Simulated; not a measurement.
VBrO (space group Pmmn, No. 59): a calculation's input that goes back to an entry of the Crystallography Open Database (an earlier step may have relaxed or displaced it).

```
CELL_PARAMETERS angstrom
3.41104 0.00000 0.00000
0.00000 3.75804 0.00000
0.00000 0.00000 8.29198
ATOMIC_POSITIONS crystal
V 0.50000 0.50000 0.10616
V 0.00000 0.00000 0.89384
Br 0.00000 0.50000 0.32695
Br 0.50000 0.00000 0.67305
O 0.00000 0.50000 0.95527
O 0.50000 0.00000 0.04473
```

Describe how the polyhedra about V are linked (bonds: Br–V below 2.8 Å and O–V below 2.4 Å).

V: VBr2O4 octahedron, sharing edges with six neighbours and corners with two neighbours.

They form layers of corner- and edge-sharing octahedra parallel to (001).

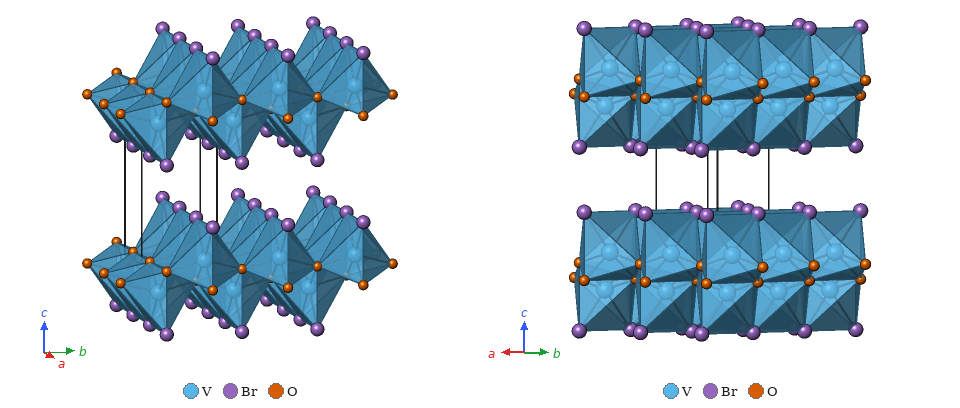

Polyhedra are drawn about V (bonds: Br–V below 2.8 Å and O–V below 2.4 Å); other atoms are plain spheres. Two views of the same piece.

Timing: the calculation behind this (6 atoms in its input, 3 SCF iterations) took 3.7 min on one thread of Arm Neoverse V2. The host was shared, so the time is rough. The program was a development build.
